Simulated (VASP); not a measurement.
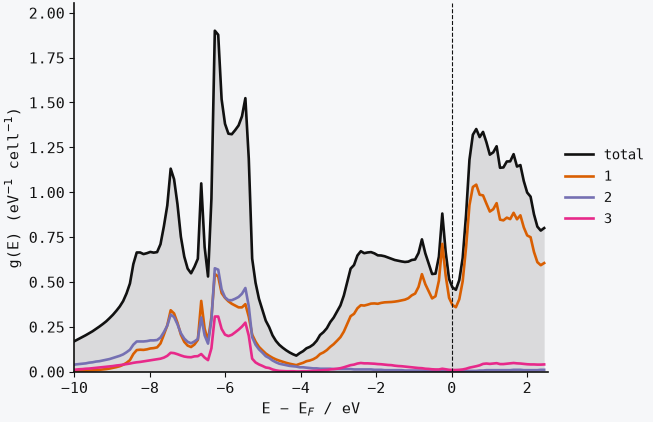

Density of states. Energies are counted from the Fermi level. The partial curves are projected inside the PAW spheres; the rest of the total lies in parts that aren't drawn and between the spheres.

The material is HfH₂, space group I4/mmm, 3 atoms in the primitive cell; a = 3.478 Å, c = 4.361 Å (tetragonal axes).

Method: PBE with D3(BJ) dispersion, VASP PAW PBE potentials, release 64 (Hf, H), no spin polarisation, no spin-orbit coupling, 11×11×11 k mesh in the self-consistent step, 500 eV cutoff, Fermi-Dirac smearing of 0.05 eV (VASP).

> Assign each number in the legend. The candidates: H s, Hf d, Hf p.

1 is Hf d; 2 is H s; 3 is Hf p.

> What is the density of states at the Fermi level?

It is a metal. The density of states at the Fermi level is about 0.58 per eV and cell (mean within 0.25 eV), or 0.19 per atom.

The density of states was taken on a 17×17×17 mesh. Spin-orbit coupling is left out, which matters for Hf.

Time and hardware: the VASP run behind this (3 atoms in its input) took 22 s of wall time on one MPI rank of Intel Xeon 6975P-C (Granite Rapids). The command was `mpirun -np 1 vasp_std > vasp.out`. The host was shared with other jobs.
